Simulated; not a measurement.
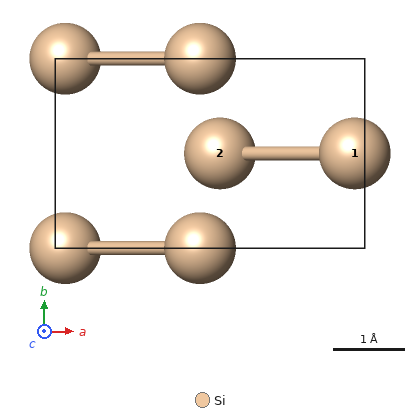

**Figure 1.** The structure (ball-and-stick view of the cell 2 times as large as that of the calculation, set on its symmetry axes, along the c axis; atoms are numbered from 1 in the order of the input).

## Si: single-point calculation

Si (C2/m, 2 atoms in the cell), computed with DFT PBE+D3(BJ), scalar-relativistic, plane waves, PAW, no spin polarisation.

The structure derives from a Materials Project entry. It belongs to a series of runs on one base structure; here: mode 4 (32.7 1/cm) frozen in, largest displacement +0.150 A. Figures and captions count atoms from 1; the log counts them from 0 in places.

**Input**
```yaml
crystal:
  lattice:
    - [0.0, -1.9005204428, -1.9005204428]
    - [-1.9005204428, 0.0, -1.9005204428]
    - [1.9005204428, 1.9005204428, -3.8010408856]
  atoms:
    - { symbol: Si, position: [0.4677764188, 0.5644403236, 0.5000068387] }
    - { symbol: Si, position: [0.0322235812, -0.0644403236, -6.8387e-06] }
basis:
  ecutwfc: 420
kpoints:
  mp_grid: { grid: [24, 24, 26] }
hamiltonian:
  xc: pbe
  dispersion: d3bj
scf:
  occupations: { method: gaussian, width: 0.15 }
output:
  forces: true
  stress: true
  eigenvalues: true
  write_density: true
  write_potential: true
  elf: true
  volumetric_format: npy
```

Hardware: 2 threads of Intel Xeon @ 2.70GHz, 189 GiB of memory available, shared host.

Launched with:
```bash
dft run input.yaml --threads 2 --pin off --max-ram 5120MiB --backend cpu --events-out ev --progress --plain --runs-dir out
```

**Output**
```
Warning: crystal.symmetry: narrowed to the stabiliser of the k-point mesh — unitary ops 4 → 2; excluded 2 operations that carry a point of the 24×24×26 mesh (shift [0, 0, 0]) off the mesh (the run samples exactly the mesh kpoints.mp_grid names, as under crystal.symmetry.detect: false, and its converged state has the mesh's symmetry, not the crystal's; ε∞, the Born charges and the force constants of a linear response (`dielectric:` by the response, `phonons.method: dfpt`) are averaged over those of the crystal's operations that the state keeps within a tolerance, where `mesh_tensors`, `unaveraged_element` or `gamma_mean_max_change_ev_ang2` stands beside them; a row that `dielectric.field_direction` solves alone is averaged likewise, with nothing beside; a Γ-centred mesh of equal divisions is mapped onto itself by every operation and keeps the whole group, as does a half-shifted one under kpoints.further_shifts: images)
Engine: dft, x86_64-unknown-linux-gnu
Pseudopotentials: kind: paw
Pseudopotential: Si, paw, valence charge 4, recommended cutoff 420 eV (normal), Si.paw
Functional definition: PBE
  parameter kappa = 0.804
  parameter beta = 0.06672455060314922
  exchange = pbe_x(kappa = kappa, mu = beta*pi^2/3)
  correlation = pbe_c(beta = beta)
Crystal: 2 atoms, lattice volume = 27.459 Å³
Basis set: ecut = 420 eV, 549 PW (Γ), exchange–correlation on 36×36×64 points (8 copies of the dense FFT grid, shifted against one another)
Bands: 8, of which v1, the nominal top of the filled ones, is band 4 counted from 1 (3 counted from 0)
Symmetry: 2 space group operations
k-points: 7492 of 14976
Non-local potential: Si, projectors of the file, l = 0: 2, l = 1: 2, l = 2: 2
PAW form: soft (Blöchl's): semilocal exchange-correlation on the pseudo side does not see the compensation charge
PAW one-centre angular grid: Si, 110 points (default); XC on 64 Gauss nodes
Initial density: superposition of atomic densities (neutral atoms: chi_scale 0, normalization atom), corrected by the library's trained network
Initial wavefunctions: pseudopotential atomic-orbital guess
Functional: x = pbe(κ = 0.804, μ = 0.2195149727645171), c = pbe(β = 0.06672455060314922)
SCF iter   1: F=—  HF=-1271.437253 eV  |F-HF|=—  |Δ(HF+E_count)|=         —  Δρ=2.14e-3  dr2=7.66e-4  ethr=1.77e-3  ⟨swp⟩=5.1  Hψ=446089  notcnv=0
preconditioner: auto → none  [metal: Δε(μ)=0.000 eV  Ē_g=10.390 eV  σ=0.150 eV  W_gap=0.00  n_scr=2 (ndim 8)  ℏωp=20.0 eV  f_vac=0.000  D(μ)=0.88/eV (n_scr^D=2)  sad-step TF]
SCF iter   2: F=—  HF=-1271.437369 eV  |F-HF|=—  |Δ(HF+E_count)|=   1.15e-4  Δρ=1.30e-3  dr2=2.99e-4  ethr=9.57e-6  ⟨swp⟩=1.6  Hψ=125269  notcnv=0
SCF iter   3: F=—  HF=-1271.437407 eV  |F-HF|=—  |Δ(HF+E_count)|=   3.78e-5  Δρ=6.32e-5  dr2=4.09e-7  ethr=3.74e-6  ⟨swp⟩=2.0  Hψ=87136  notcnv=0
SCF iter   4: F=—  HF=-1271.437416 eV  |F-HF|=—  |Δ(HF+E_count)|=   9.34e-6  Δρ=2.36e-5  dr2=5.04e-7  ethr=5.12e-9  ⟨swp⟩=2.2  Hψ=82998  notcnv=0
iter 5 did not close the SCF: its close was put off for the readings that it lacked (scf_convergence_deferred on its scf_iter line)
SCF iter   5: F=-1271.437416 eV  HF=-1271.437416 eV  |F-HF|=3.77e-8  |Δ(HF+E_count)|=   1.08e-7  Δρ=7.16e-6  dr2=4.60e-8  ethr=5.12e-9  ⟨swp⟩=2.0  Hψ=76895  notcnv=0
SCF iter   6: F=-1271.437416 eV  HF=-1271.437416 eV  |F-HF|=1.03e-9  |Δ(HF+E_count)|=   1.15e-8  Δρ=1.34e-6  dr2=1.33e-9  ethr=5.75e-10  ⟨swp⟩=6.0  Hψ=324006  notcnv=0
SCF 1 converged in 6 iterations: F = -1271.437416 eV  dr2 = 1.33e-9
  greatest PAW one-centre occupation: 0.674 electrons in one spin orbital (limit 2), on the Si atom at site 1 (counted from 0), in its partial waves of l = 0
```

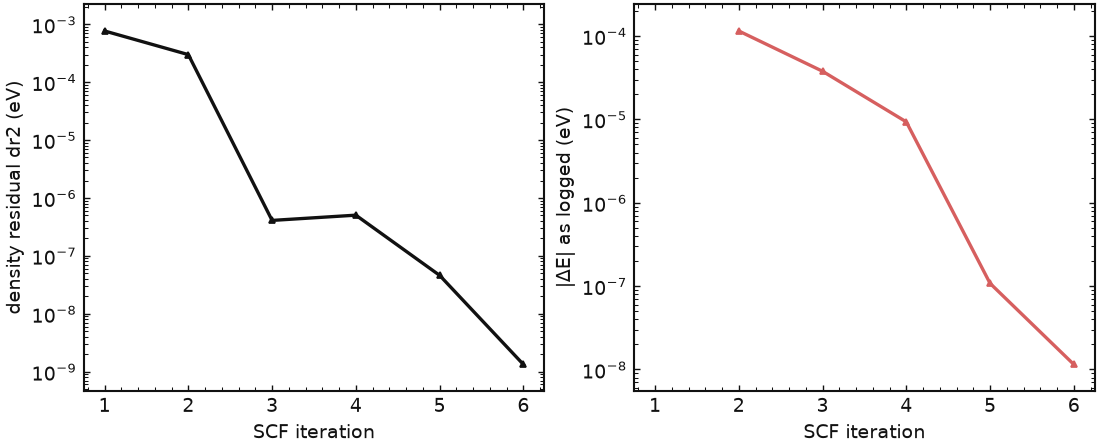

**Figure 2.** Convergence of the self-consistent field: density residual dr2 and size of the energy change against the SCF iteration. The residual falls almost steadily, with no more than small rises.

```
SCF converged after 6 iterations
Free energy (F): -1271.437416 eV
Harris-Foulkes:  -1271.437416 eV  (|F-HF|=1.03e-9)
Internal energy: -1271.427472 eV  (E = F + TS)
E sigma→0 (E₀):  -1271.432444 eV
Entropy (-TS):   -0.009944 eV (-4.972 meV/atom)
Fermi energy:    11.479376 eV
--- Per-component energies (eV) ---
  E_band       = 44.500710
  E_kinetic    = 84.416705
  E_local      = 8.549666  (includes V_loc(G=0)·N_el)
  E_nonlocal   = 50.874280
  E_hartree    = 0.774671
  E_xc         = -113.051587
  E_vxc        = -97.009460  (∫ρ·V_xc dr)
  E_paw        = -1024.390077  (= ΣΔE_a)
  E_vpaw       = -3.879843  (= ΣTr[D̂ρ^β])
  E_aug_tail   = 0.000014  (compensation charges beyond the density's cutoff)
  E_ewald      = -277.695919
  E_disp       = -0.905226  (pairwise vdW)
  E_smearing   = -0.009944  (= −TS)
  E_closure    = 0.000000  (closes the sum)
  Σ components = -1271.437416   (vs F -1271.437416, Δ=0.00e0)
--- Forces (eV/Å), atoms counted from 1 ---
  atom   1  Si    -0.00142740    -0.03933741     0.03950805
  atom   2  Si     0.00142740     0.03933741    -0.03950805
  max |Σ_I F_I| component: 0.00e0 eV/Å
--- Stress (GPa, compression-positive) ---
       -0.021827       0.580145      -0.555621
        0.580145       0.367294      -0.555775
       -0.555621      -0.555775       0.328174
  P = ⅓ Tr σ = 0.2245 GPa (2.245 kbar)
--- Band table (eV; the first three rows and the last of 7492) ---
  k-point 0: bands = ["-3.4880", "3.7025", "4.1469", "20.5039", "20.5309", "22.0684", "22.1468", "23.0218"]
  k-point 1: bands = ["-3.4768", "3.3328", "4.5365", "20.4953", "20.5153", "22.0545", "22.1673", "22.8070"]
  k-point 2: bands = ["-3.4433", "2.8242", "5.1047", "20.4623", "20.4715", "21.8745", "22.2214", "22.3809"]
  k-point 7491: bands = ["3.1815", "3.4295", "7.9180", "8.3196", "12.6007", "13.1682", "16.5635", "16.5856"]
```

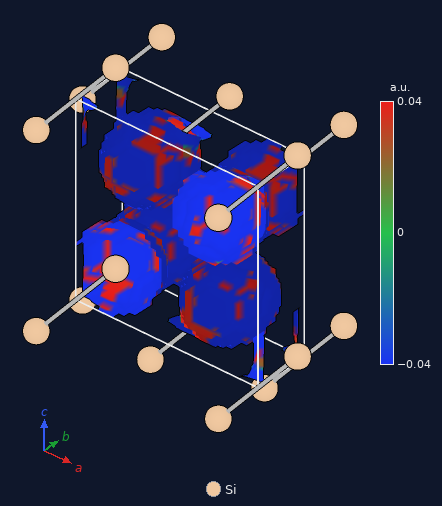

**Figure 3.** Non-covalent interaction (NCI) plot: the surface where the reduced density gradient is 0.4, for densities under 0.05 a.u., coloured by sign(λ₂)ρ; seen slightly off an axis. The outline is the cell set on symmetry axes. Extended surface: van der Waals contact with attractive (blue) spots. Core electrons are frozen (PAW), so the fields are smoothed inside the atomic spheres.

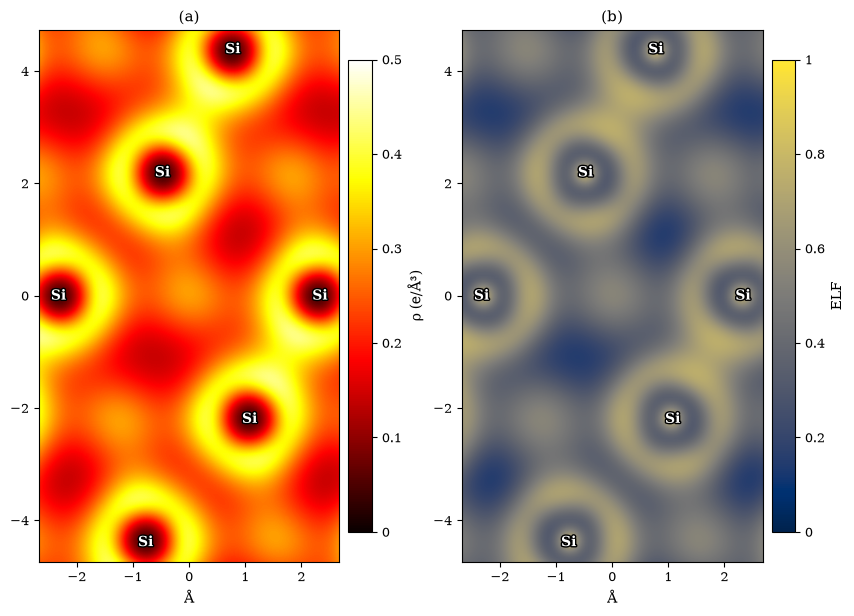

**Figure 4.** (a) valence electron density; (b) ELF on the (010) plane of the conventional cell. The section cuts through Si sites. Away from the nuclei the density in this plane falls to 0.14 e/Å³ at its lowest.

**Results in brief**

- outcome: converged
- space group (tolerance 0.01 Å): C2/m (12)
- electrons treated: 8
- free energy: −1271.4374 eV
- Fermi energy: 11.479 eV
- gap on the k-point mesh: none (metallic)
- pressure: 0.22 GPa
- largest force (length of the vector): 0.056 eV/Å
- wall time: 69 s (CPU time 2.2 min)
- peak memory: 2 GiB

**Notes**

The program warns: the k-point mesh lowers the symmetry that the run can use.
